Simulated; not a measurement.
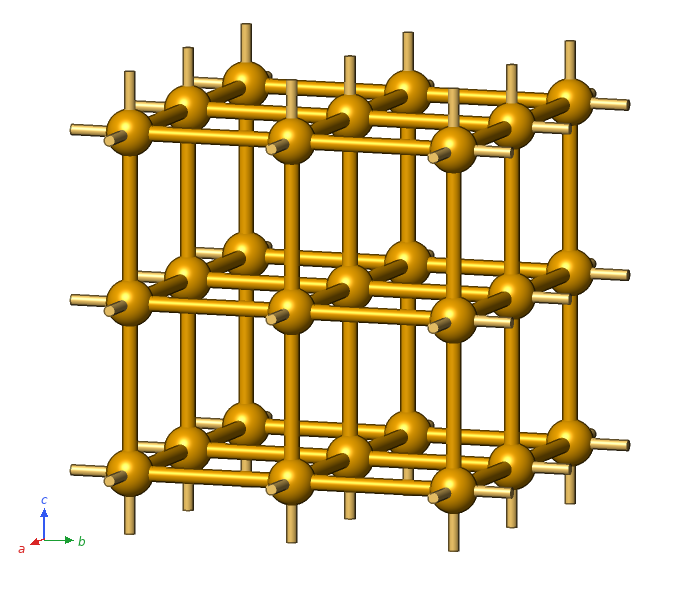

A cut-out of a periodic net derived from a crystal structure. Nodes are coloured by topological kind. Edges to nodes outside the piece are drawn as stubs.

**Classify the net: periodicity, connectivity, name.**

A uninodal 6-connected, three-periodic net. It is the pcu net, known from NaCl, ReO3 and the B-X framework of perovskite.

**Give point symbol and coordination sequence.**

4^12.6^3, sequence 6, 18, 38, 66, 102, 146.

Origin of the net. ZrS (space group Fm-3m, No. 225): a calculation's input that goes back to an entry of the Crystallography Open Database (an earlier step may have relaxed or displaced it). Bonds are taken as S–Zr below 3 Å; no other contact counts. Simplification: prune 0- and 1-connected atoms, fold 2-connected ones into links. Zr and S are 6-connected nodes.

Run time: the PBE single point behind this (16 atoms in its input) took 9 s (wall time) on 4 threads (processor not recorded). The program was a development build.
